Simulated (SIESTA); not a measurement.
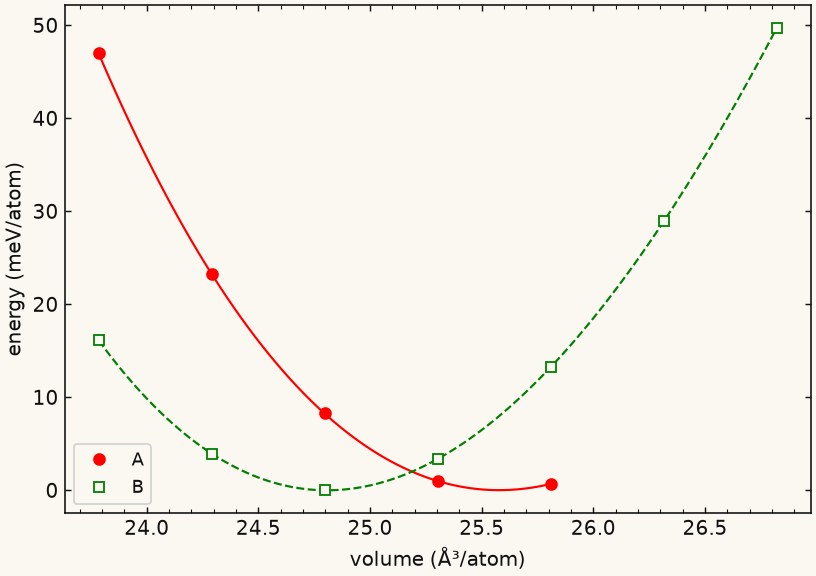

The figure compares two calculations of the energy against volume, each curve from its own zero. The first is for Te₂Mo, space group P2_1/m (No. 11).

The cell holds 12 atoms.

How it was computed, with SIESTA 5.4.2: DFT in numerical atomic orbitals with pseudopotentials, no spin polarisation; energies at scaled volumes of the given cell, shape and fractions fixed, counted from the fit's minimum, third-order Birch-Murnaghan fit. Level: PBEsol with D3(BJ).

k mesh 4×8×2; occupations Fermi–Dirac; smearing width 0.05 eV; potentials PseudoDojo 0.4 standard, converted to PSML, two zetas on semicore shells; program settings basis DZP, mesh cutoff 800 Ry.

In the second, the level changes from PBEsol with D3(BJ) to PBEsol.

Which of A and B is the second calculation, and what did the change do?

Answer. A. The equilibrium volume rises from 24.81 to 25.58 Å³/atom (+3.1 %) and the bulk modulus falls from 113 to 104 GPa (−8.0 %).

For PBEsol with D3(BJ), limits of the calculation: shape and atomic fractions are frozen while scaling, which makes layered, chain and framework solids too stiff.

For PBEsol, limits of the calculation: mulliken charges of long orbitals; shape and atomic fractions are frozen while scaling, which makes layered, chain and framework solids too stiff.

V0 and the bulk modulus come from third-order Birch–Murnaghan fits.

Wall-clock times with 12 atoms in the input: PBEsol single point (5 runs), 6.9 to 7.7 min each on one thread of AMD EPYC 7R43 (Zen 3); PBEsol+D3(BJ) equation of state, 30 min on one thread of Intel Xeon 6975P-C (Granite Rapids); PBEsol equation of state, 37 min on one thread of AMD EPYC 7R43 (Zen 3). The times give a sense of scale, and aren't a controlled comparison. The hosts were shared with other jobs.
